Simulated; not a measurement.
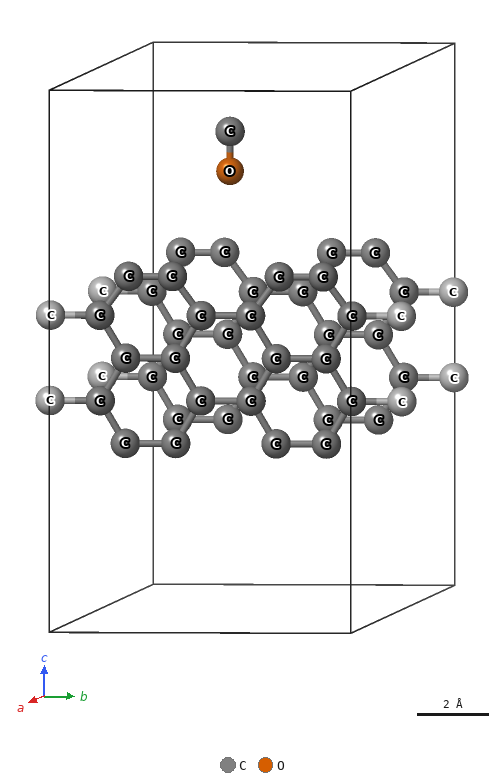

The structure as given in the input (ball-and-stick view of the cell of the calculation, with the vacuum cut short, seen slightly off an axis; neighbours outside the cell are drawn fainter).

## C₄₁O: single-point calculation (part 1 of 2)

- system: C₄₁O (slab, 42 atoms in the cell)
- method: DFT PBE+D3(BJ), scalar-relativistic, plane waves, PAW, PAW set soft_1, no spin polarisation

The structure derives from an entry of the Crystallography Open Database.

Output:
```
Engine: dft, x86_64-unknown-linux-gnu
Pseudopotentials: kind: paw
Pseudopotential: C, paw, valence charge 4, recommended cutoff 420 eV (normal), [file]
Pseudopotential: O, paw, valence charge 6, recommended cutoff 420 eV (normal), [file]
Functional definition: PBE
  parameter kappa = 0.804
  parameter beta = 0.06672455060314922
  exchange = pbe_x(kappa = kappa, mu = beta*pi^2/3)
  correlation = pbe_c(beta = beta)
Crystal: 42 atoms, lattice volume = 1352.386 Å³
Basis set: ecut = 420 eV, 26433 PW (Γ), exchange–correlation on 100×120×320 points (8 copies of the dense FFT grid, shifted against one another)
Bands: 127, of which v1, the nominal top of the filled ones, is band 85 counted from 1 (84 counted from 0)
Symmetry: 1 space group operations
Space group: P1 (ITA 1), of the structure as read, at distance tolerance 1.1e-4 Å
k-points: 10 of 16 (time reversal used)
Non-local potential: C, projectors of the file, l = 0: 2, l = 1: 2, l = 2: 1
Non-local potential: O, projectors of the file, l = 0: 2, l = 1: 2, l = 2: 1
PAW form: soft (Blöchl's): semilocal exchange-correlation on the pseudo side does not see the compensation charge
PAW one-centre angular grid: C, 110 points (default); XC on 64 Gauss nodes
PAW one-centre angular grid: O, 110 points (default); XC on 64 Gauss nodes
Initial wavefunctions: pseudopotential atomic-orbital guess
Functional: x = pbe(κ = 0.804, μ = 0.2195149727645171), c = pbe(β = 0.06672455060314922)
SCF iter   1: F=—  HF=-10844.462824 eV  |F-HF|=—  |Δ(HF+E_count)|=         —  Δρ=6.94e-2  dr2=6.22e1  ethr=3.10e-3  p=-0.000 e·Å  D=-5.48e-7 V/Å  ΔV_dip=0.00 eV  dr2_dipole=6.19e-2  V_vac-E_F(+/−)=8.34/8.34 eV  ⟨swp⟩=7.0  Hψ=6318  notcnv=0  defer=149
efield: sawtooth ramp at fractional position 0.8337 (placed from the atoms, in the widest stretch of the axis that holds none; the zero of the levels goes with the place), width 0.0400; the density the first Hamiltonian is built on has a dipole p = -0.000 e·Å; the dipole correction subtracts the counter field D = -5.48e-7 V/Å, which shifts the + side's vacuum level by +0.00 eV against the − side's; the planar-averaged density in the ramp window peaks in size at 6.9e-7 e/Å³
preconditioner: auto → LDOS  [insulator: Δε(μ)=0.049 eV  Ē_g=14.020 eV  σ=0.050 eV  W_gap=0.51  n_scr=168 (ndim 8)  ℏωp=13.1 eV  f_vac=0.619  D(μ)=6.18/eV (n_scr^D=12)  ε∞_Penn≈1.9  β→1.0]
SCF iter   2: F=—  HF=-10828.707140 eV  |F-HF|=—  |Δ(HF+E_count)|=    1.58e1  Δρ=4.36e-2  dr2=2.85e1  ethr=3.10e-3  p=1.082 e·Å  D=1.45e-1 V/Å  ΔV_dip=-3.41 eV  dr2_dipole=5.81e-1  V_vac-E_F(+/−)=3.17/6.58 eV  ⟨swp⟩=4.0  Hψ=3421  notcnv=0  defer=348
SCF iter   3: F=—  HF=-10824.071225 eV  |F-HF|=—  |Δ(HF+E_count)|=    4.64e0  Δρ=3.42e-2  dr2=1.57e1  ethr=3.10e-3  p=-0.018 e·Å  D=-2.46e-3 V/Å  ΔV_dip=0.06 eV  dr2_dipole=3.64e-3  V_vac-E_F(+/−)=6.88/6.82 eV  ⟨swp⟩=4.0  Hψ=3448  notcnv=0  defer=338
SCF iter   4: F=—  HF=-10820.185563 eV  |F-HF|=—  |Δ(HF+E_count)|=    3.89e0  Δρ=5.22e-3  dr2=5.93e-1  ethr=3.10e-3  p=0.274 e·Å  D=3.66e-2 V/Å  ΔV_dip=-0.86 eV  dr2_dipole=1.18e-2  V_vac-E_F(+/−)=5.94/6.80 eV  ⟨swp⟩=3.1  Hψ=2624  notcnv=0  defer=338
SCF iter   5: F=—  HF=-10820.083268 eV  |F-HF|=—  |Δ(HF+E_count)|=   1.02e-1  Δρ=1.15e-3  dr2=3.74e-2  ethr=3.49e-4  p=0.342 e·Å  D=4.57e-2 V/Å  ΔV_dip=-1.08 eV  dr2_dipole=7.19e-3  V_vac-E_F(+/−)=5.59/6.66 eV  ⟨swp⟩=2.0  Hψ=2348  notcnv=0  defer=338
SCF iter   6: F=—  HF=-10820.081140 eV  |F-HF|=—  |Δ(HF+E_count)|=   2.13e-3  Δρ=5.31e-4  dr2=1.04e-2  ethr=2.20e-5  p=0.321 e·Å  D=4.29e-2 V/Å  ΔV_dip=-1.01 eV  dr2_dipole=2.81e-3  V_vac-E_F(+/−)=5.57/6.59 eV  ⟨swp⟩=2.0  Hψ=1527  notcnv=0  defer=338
SCF iter   7: F=—  HF=-10820.080131 eV  |F-HF|=—  |Δ(HF+E_count)|=   1.01e-3  Δρ=2.39e-4  dr2=2.58e-3  ethr=6.11e-6  p=0.299 e·Å  D=4.00e-2 V/Å  ΔV_dip=-0.94 eV  dr2_dipole=7.83e-4  V_vac-E_F(+/−)=5.61/6.55 eV  ⟨swp⟩=2.0  Hψ=1770  notcnv=0  defer=338
SCF iter   8: F=—  HF=-10820.079923 eV  |F-HF|=—  |Δ(HF+E_count)|=   2.08e-4  Δρ=8.12e-5  dr2=3.66e-4  ethr=1.52e-6  p=0.287 e·Å  D=3.84e-2 V/Å  ΔV_dip=-0.91 eV  dr2_dipole=1.14e-4  V_vac-E_F(+/−)=5.62/6.53 eV  ⟨swp⟩=2.0  Hψ=1433  notcnv=0  defer=338
SCF iter   9: F=—  HF=-10820.079914 eV  |F-HF|=—  |Δ(HF+E_count)|=   9.54e-6  Δρ=3.33e-5  dr2=5.33e-5  ethr=2.15e-7  p=0.283 e·Å  D=3.78e-2 V/Å  ΔV_dip=-0.89 eV  dr2_dipole=9.01e-6  V_vac-E_F(+/−)=5.63/6.52 eV  ⟨swp⟩=2.0  Hψ=1530  notcnv=0  defer=338
SCF iter  10: F=—  HF=-10820.080047 eV  |F-HF|=—  |Δ(HF+E_count)|=   1.33e-4  Δρ=1.53e-5  dr2=6.11e-6  ethr=3.13e-8  p=0.282 e·Å  D=3.77e-2 V/Å  ΔV_dip=-0.89 eV  dr2_dipole=4.84e-7  V_vac-E_F(+/−)=5.63/6.52 eV  ⟨swp⟩=2.0  Hψ=1463  notcnv=0  defer=338
SCF iter  11: F=—  HF=-10820.080049 eV  |F-HF|=—  |Δ(HF+E_count)|=   1.48e-6  Δρ=3.37e-6  dr2=2.44e-7  ethr=3.59e-9  p=0.282 e·Å  D=3.77e-2 V/Å  ΔV_dip=-0.89 eV  dr2_dipole=1.95e-8  V_vac-E_F(+/−)=5.63/6.52 eV  ⟨swp⟩=2.0  Hψ=1769  notcnv=0  defer=338
SCF iter  12: F=-10820.080049 eV  HF=-10820.080049 eV  |F-HF|=3.54e-8  |Δ(HF+E_count)|=   2.01e-7  Δρ=1.74e-6  dr2=7.31e-8  ethr=5.88e-11  p=0.282 e·Å  D=3.77e-2 V/Å  ΔV_dip=-0.89 eV  dr2_dipole=1.89e-9  V_vac-E_F(+/−)=5.63/6.52 eV  ⟨swp⟩=38.0  Hψ=15505  notcnv=0
SCF 1 converged in 12 iterations: F = -10820.080049 eV  dr2 = 7.31e-8
  greatest PAW one-centre occupation: 0.892 electrons in one spin orbital (limit 2), on the O atom at site 40 (counted from 0), in its partial waves of l = 0
```

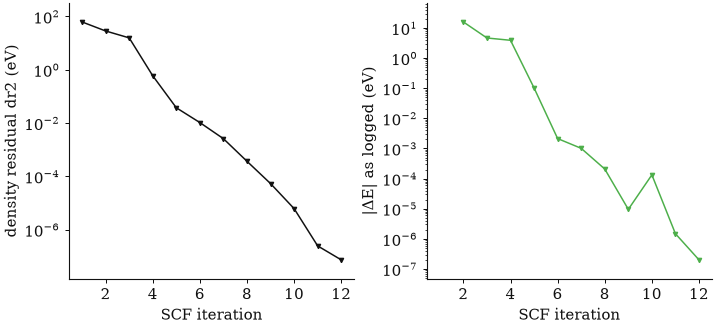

Convergence of the self-consistent field: density residual dr2 and size of the energy change against the SCF iteration. The residual falls at every step.

```
WARN: The output density's exchange-correlation potential varies sharply where the density is thin. Do not read a vacuum level from v_tot or v_xc, or from such a field of the output density. On a cell that repeats whose density bears no net charge and no dipole along the vacuum's axis use v_es (v_loc + v_h of the components); under efield.dipole_correction with no amplitude use v_es + v_field, which holds any external_charges[].barrier, or the levels of the report's work_function block, which leave it out; under a non-zero efield.amplitude the vacuum is tilted and has no level; on a cell that repeats and bears such a dipole with no correction it is tilted too, and efield.dipole_correction with no amplitude gives each side of its ramp a level where efield: is served; in a cell that repeats whose density bears a net charge (total_charge, or a fill off its count) it is curved and has none; of a slab under crystal.periodic whose density bears no net charge use v_es, which has a level on each side, short of where the two are joined; of another it falls or rises all the way out and has none; of a slab beside external_charges read slab_vacuum_level instead, which it has where they leave it neutral. The grid or the basis barely resolves most such structure, and the values can differ between equally converged runs; as a rule a tighter scf.convergence.dr2_threshold does not remove it. Where the density itself ripples (under the LDA too) a higher basis.ecutwfc lessens it. The files hold the spikes' plane waves up to the density's cutoff. Files: v_tot_of_output_density and the like, and their columns of v_z.tsv (output.write_potential); v_xc_of_output_density and the like, and their columns of v_comp_z.tsv (output.write_potential_components). Measured: with its Gaussian average of σ = 0.25 Å subtracted twice, the exchange-correlation potential is over 0.1 eV at 507 of the grid points where the equally averaged density (valence and model cores) is under 1e-3 e/Å³, and 0.412 eV at the most among them, at an averaged density of 9.3e-4 e/Å³. The input density's (outcome.potential() and, of a run that writes arrays, v_tot and v_xc) is over 0.1 eV, so measured, at 502 points of its own thin density, 0.412 eV at the most. See output.write_potential in the manual, Limitations
SCF converged after 12 iterations
Free energy (F): -10820.080049 eV
Harris-Foulkes:  -10820.080049 eV  (|F-HF|=3.54e-8)
Internal energy: -10820.064289 eV  (E = F + TS)
E sigma→0 (E₀):  -10820.072169 eV
Entropy (-TS):   -0.015760 eV (-0.375 meV/atom)
Fermi energy:    -2.560212 eV
Dipole field:    D = 0.037701 V/Å  (p = 0.281768 e·Å, saw-weighted, corrected)
Work function:   Φ+ = 5.6277 eV   Φ− = 6.5167 eV
Levels:          The Fermi level and band energies are counted from a zero that moves with the ramp; work functions are not
--- Per-component energies (eV) ---
  E_band       = -1816.992237
  E_kinetic    = 3713.157253
  E_local      = -93879.696867  (includes V_loc(G=0)·N_el)
  E_nonlocal   = 1025.894726
  E_hartree    = 45042.006749
  E_xc         = -1958.885426
  E_vxc        = -2410.657299  (∫ρ·V_xc dr)
  E_paw        = -4262.484182  (= ΣΔE_a)
  E_vpaw       = -359.770850  (= ΣTr[D̂ρ^β])
  E_aug_tail   = 0.001446  (compensation charges beyond the density's cutoff)
  E_efield     = 0.005311  (sawtooth field / dipole correction)
  E_vefield    = 10.062240  (∫n·V_field dr)
  E_ewald      = 39504.701835
  E_disp       = -4.765135  (pairwise vdW)
  E_smearing   = -0.015760  (= −TS)
  E_closure    = 0.000000  (closes the sum)
  Σ components = -10820.080049   (vs F -10820.080049, Δ=0.00e0)
--- Forces (eV/Å), atoms counted from 1 ---
  atom   1  C     -2.59003814     6.09293464     1.14095138
  atom   2  C     -2.58443980     6.09260486     1.14188009
  atom   3  C     -2.58324494     6.09231906     1.14115909
  atom   4  C     -2.58911784     6.09075487     1.14174029
  atom   5  C      2.58982753    -6.09331344     1.14097263
  atom   6  C      2.58386630    -6.09264932     1.14205322
  atom   7  C      2.58358057    -6.09296986     1.14176250
  atom   8  C      2.58912370    -6.08999094     1.14111538
  atom   9  C     -0.16196944     0.37807048    -1.15139117
  atom  10  C     -0.16088017     0.37927107    -1.15430258
  atom  11  C     -0.16104952     0.37934336    -1.15233849
  atom  12  C     -0.16288875     0.37718862    -1.15312717
  atom  13  C      0.16378471    -0.37494392    -1.15220473
  atom  14  C      0.16117648    -0.37914916    -1.15351801
  atom  15  C      0.15999023    -0.37873838    -1.15314888
  atom  16  C      0.16259500    -0.37871909    -1.15228449
  atom  17  C     -0.00021492    -0.00810132     0.00719022
  atom  18  C     -0.00352006    -0.00424288     0.01288703
  atom  19  C     -0.00281317    -0.00652185     0.01314388
  atom  20  C     -0.00483242    -0.00424400     0.01222405
  atom  21  C      0.00706452     0.00309140     0.00867580
  atom  22  C      0.00363736     0.00392394     0.01388598
  atom  23  C      0.00299701     0.00374274     0.01278065
  atom  24  C      0.00192272     0.00727211     0.01238597
  atom  25  C      0.01093397     0.00503726     0.00944791
  atom  26  C      0.00200730     0.00622822    -0.01401974
  atom  27  C      0.00077499     0.00917094    -0.00261468
  atom  28  C      0.00928520     0.00120546    -0.01391323
  atom  29  C     -0.01842381     0.00963309    -0.00998462
  atom  30  C     -0.00592247    -0.00699672    -0.01373856
  atom  31  C     -0.00381395    -0.00170664    -0.01403867
  atom  32  C     -0.00595024    -0.01111651     0.00131164
  atom  33  C      0.00359143    -0.01041817     0.00856251
  atom  34  C      0.00892179    -0.01300789     0.01542240
  atom  35  C      0.00265106    -0.00614419     0.02259726
  atom  36  C      0.01208466     0.01426996    -0.00965075
  atom  37  C     -0.03303156    -0.03569919    -0.04979773
  atom  38  C     -0.00751133     0.01149692     0.01291312
  atom  39  C      0.00336345    -0.00036900    -0.00113909
  atom  40  C     -0.01089831     0.00086644     0.02486279
  atom  41  O      0.02981480     0.03276220     1.57750857
  atom  42  C     -0.00242825    -0.00214898    -1.54582661
  max |Σ_I F_I| component: 3.95e-4 eV/Å
--- Band table (eV; the first three rows and the last of 10) ---
  k-point 0: bands = ["-26.1086", "-21.3283", "-21.0483", "-19.9535", "-19.8286", "-19.6984", "-19.5694", "-19.4783", "-19.2214", "-18.2251", "-18.1082", "-17.8240", "-17.7033", "-16.7648", "-16.5695", "-16.0150", "-15.9793", "-15.9116", "-15.8647", "-15.3356", "-15.3102", "-14.4227", "-14.4017", "-14.2722", "-14.1803", "-13.9103", "-13.8235", "-12.6081", "-12.5482", "-11.3621", "-11.3539", "-11.2799", "-11.2760", "-11.2264", "-11.1146", "-11.1044", "-10.5964", "-10.5710", "-10.1688", "-10.1475", "-10.0547", "-9.6898", "-9.6351", "-8.9297", "-8.9277", "-8.7513", "-8.7455", "-8.7357", "-8.6933", "-8.6553", "-8.6089", "-8.1978", "-8.1498", "-7.9662", "-7.8446", "-7.8175", "-7.8091", "-7.7820", "-7.7247", "-7.3933", "-7.3073", "-7.1110", "-6.9841", "-6.4344", "-6.2920", "-6.1553", "-6.1182", "-5.4882", "-5.3431", "-5.3388", "-4.8304", "-4.7423", "-4.6502", "-4.6216", "-4.3528", "-4.0679", "-3.9777", "-3.9321", "-3.8828", "-3.6685", "-3.4944", "-3.4252", "-3.3636", "-2.7652", "-2.5911", "-2.5211", "-1.9818", "-1.9197", "-1.8236", "-1.6282", "-1.4761", "-1.3311", "-1.3122", "-0.8560", "-0.6692", "-0.5096", "-0.3597", "0.0637", "0.7245", "0.7387", "0.8005", "1.2779", "1.4040", "1.8395", "1.9176", "2.4204", "2.5103", "2.9452", "3.0132", "3.2690", "3.5611", "4.0002", "4.1369", "4.2146", "4.4371", "4.6321", "4.6983", "4.7157", "4.8713", "4.9626", "5.2036", "5.3259", "5.4863", "5.5170", "5.6335", "5.6505", "5.7314"]
```

A run of the PBE+D3(BJ) single point behind this (42 atoms in its input) took 70 s (wall time) on 4 threads of Intel Xeon Platinum 8259CL (Skylake/Cascade Lake), with a peak memory of 3.8 GiB. Launch command: `dft run input.yaml --threads 4 --pin off --max-ram 12288MiB --backend cpu --events-out ev --progress --plain --runs-dir out`. The host was shared with other jobs. The program was a development build.
